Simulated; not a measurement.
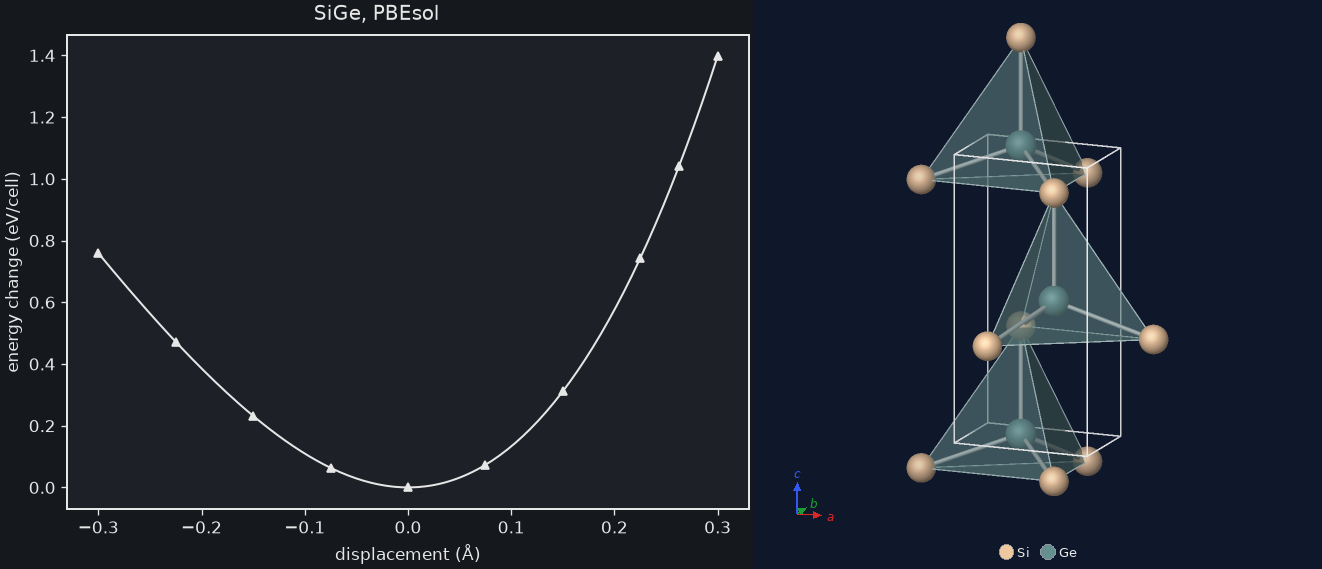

The picture above shows the energy change against displacement for SiGe, space group P6_3mc (No. 186). The cell is drawn beside the plot.

Structure:
```yaml
crystal:
  lattice:
    - [3.90060, 0.00000, 0.00000]
    - [-1.95030, 3.37802, 0.00000]
    - [0.00000, 0.00000, 6.44339]
  atoms:
    - { symbol: Si, position: [0.66667, 0.33333, 0.87455] }
    - { symbol: Si, position: [0.33333, 0.66667, 0.37455] }
    - { symbol: Ge, position: [0.66667, 0.33333, 0.50045] }
    - { symbol: Ge, position: [0.33333, 0.66667, 0.00045] }
```

Computed with an electronic-structure code: all atoms of one element of a crystal moved along a line, all else fixed, by plane-wave density functional theory with PAW datasets, free energies less that of the undisturbed cell; scalar-relativistic. Level: PBEsol, no spin polarisation.

```tsv
setting	value
wave cutoff	420 eV
k mesh	12×12×6
occupations	Gaussian
smearing width	0.03 eV
k shift	(0, 0, 0) (mesh steps)
start	relaxed
moved element	Ge
direction	(0, 0, 1) (Cartesian unit vector)
```

> Does the undistorted structure sit at the bottom of the curve?

Yes: the energy rises on both sides of the starting structure, which is therefore a minimum along this path.

> What does the calculation give for the harmonic force constant k (E = k x²/2 near the start)?

24.4 eV/Å².

Limits of the calculation: gap closes along the scan on a mesh chosen for the insulator; narrow smearing for a metal.

The computed values:

| displacement (Å) | energy change (eV/cell) |
| --- | --- |
| −0.3000 | 0.76 |
| −0.2250 | 0.47 |
| −0.1500 | 0.23 |
| −0.0750 | 0.06 |
| 0.0000 | 0.00 |
| 0.0750 | 0.07 |
| 0.1500 | 0.31 |
| 0.2250 | 0.74 |
| 0.2625 | 1.04 |
| 0.3000 | 1.40 |

Cost: 10 of the runs behind this (PBEsol single point; inputs of 4 atoms) took 10 to 14 s of wall time each (median 10 s), on 1 to 2 threads of Intel Xeon Platinum 8259CL (Skylake/Cascade Lake) or Intel Xeon at 2.7 GHz. Launch command of the longest: `dft run input.yaml --threads 1 --pin off --max-ram 2560MiB --backend cpu --events-out ev --progress --plain --runs-dir out`. The hosts were shared, so the times are rough. The program was a development build.
